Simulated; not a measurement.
A series of calculations on SrTe

### A change

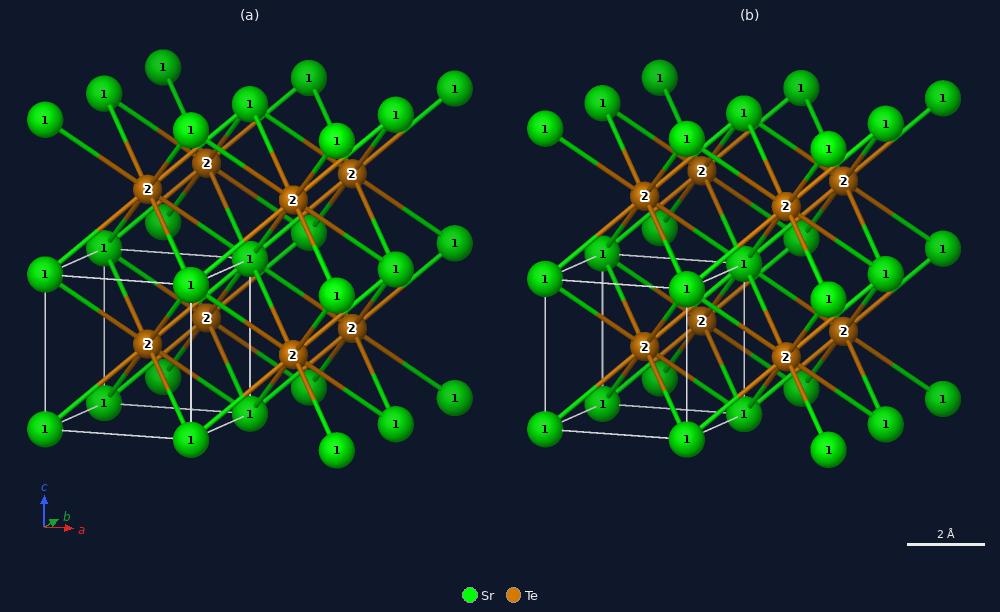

Left: a symmetric starting cell of SrTe. Right: the same structure after one change, at the same scale. The picture is a ball-and-stick view of the cell of the calculation, repeated 2 × 2 × 2 with one cell outlined, seen slightly off an axis.

All numbers below come from DFT PBEsol, scalar-relativistic, plane waves, PAW. Set-up: plane-wave cutoff 420 eV; k-point mesh 10 × 10 × 10; occupations gaussian; smearing width 0.05 eV; no spin polarisation.

What distinguishes the right structure from the left one?

All lengths are scaled by −2.9 % (volume −8.4 %), the atoms keeping their fractional coordinates. No relaxation follows. The starting cell wasn't computed here and needn't be at equilibrium, so the pressure needn't be due to the change alone.

How do the computed properties respond?

The pressure is 1.4 GPa (not all of it need come from the change, since the unchanged cell can be under pressure at this level too). All forces vanish by symmetry. Near-neighbour distances before and after: Sr–Te 3.540 → 3.439 Å. The space group stays Pm-3m (No. 221).

### A change

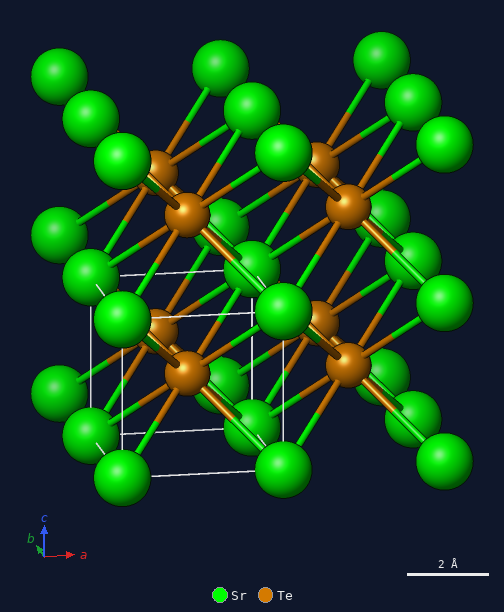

Reference structure: a symmetric starting cell of SrTe. Style: ball-and-stick. Shown: the cell of the calculation, repeated 2 × 2 × 2 with one cell outlined, slightly off an axis.

Level of theory: DFT r2SCAN, scalar-relativistic, plane waves, PAW. Settings: plane-wave cutoff 500 eV; k-point mesh 10 × 10 × 10; occupations gaussian; smearing width 0.05 eV; no spin polarisation.

Now this is done to it. All lengths are scaled by −3.2 % (volume −9.3 %), the atoms keeping their fractional coordinates. No relaxation follows. The starting cell wasn't computed here and needn't be at equilibrium, so the pressure needn't be due to the change alone.

> What is the effect?

The pressure is 4.1 GPa (not all of it need come from the change, since the unchanged cell can be under pressure at this level too). All forces vanish by symmetry. Among the bonded contacts that change: Sr–Te 3.540 → 3.427 Å. The space group stays Pm-3m (No. 221).

Drawn alike, the variant:

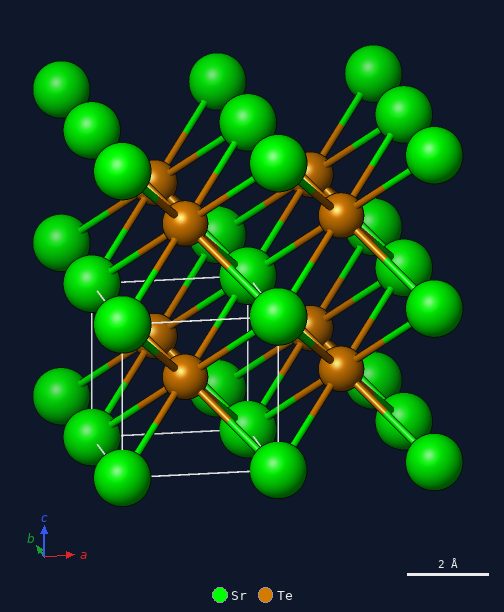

### Distortion

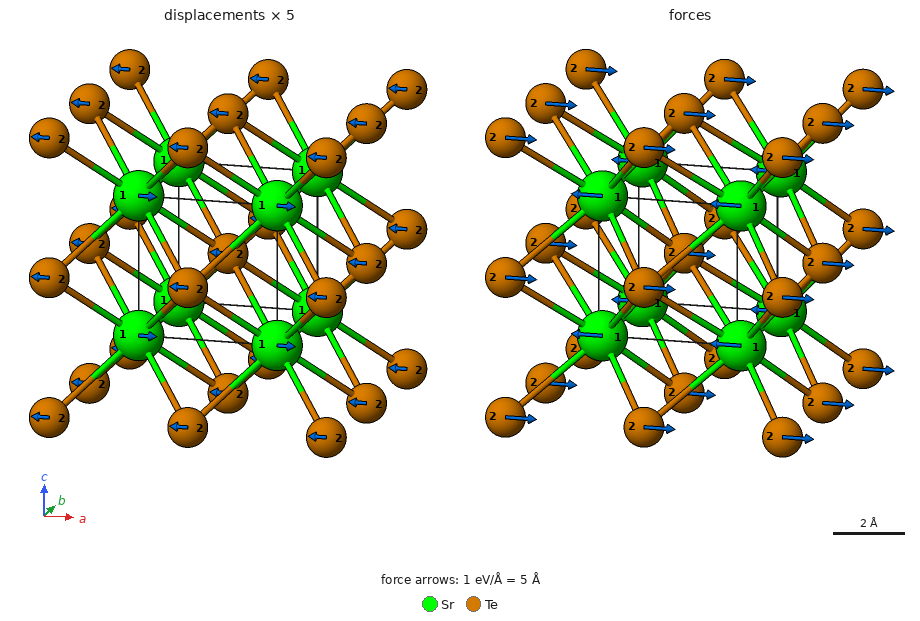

Left: a symmetric starting cell of SrTe, with blue arrows for the displacements applied to it. Right: the displaced structure with the computed forces. Style: ball-and-stick. Shown: the cell of the calculation, slightly off an axis.

These are results of DFT PBEsol, scalar-relativistic, plane waves, PAW, not measurements. (plane-wave cutoff 420 eV; k-point mesh 10 × 10 × 10; occupations gaussian; smearing width 0.05 eV; no spin polarisation)

Describe the distortion and the response.

Atoms are displaced by 0.11 Å: Sr1 0.11 Å along +a, Te2 0.11 Å along −a. No relaxation follows. The starting cell wasn't computed here and needn't be at equilibrium, so the pressure needn't be due to the change alone. Among the bonded contacts that change: Sr–Te 3.540 → 3.415 to 3.675 Å. The space group (tolerance 0.01 Å) goes from Pm-3m (No. 221) to P4mm (No. 99). The pressure is −1.5 GPa (not all of it need come from the change, since the unchanged cell can be under pressure at this level too). The largest forces, 0.19 eV/Å, act on Sr1 and Te2; on Sr1 it points along −a. The forces point straight back along the displacements (cosine −1.00).

Wall times with 2 atoms in the input: r2SCAN single point, 11 s; PBEsol single point (2 runs), 4.9 to 18 s each. They ran on one thread (processor not recorded). Launch command: `dft run input.yaml --threads 1 --pin off --max-ram 1331MiB --backend cpu --events-out ev --progress --plain --runs-dir out`. The times give a sense of scale, and aren't a controlled comparison. The program was a development build.
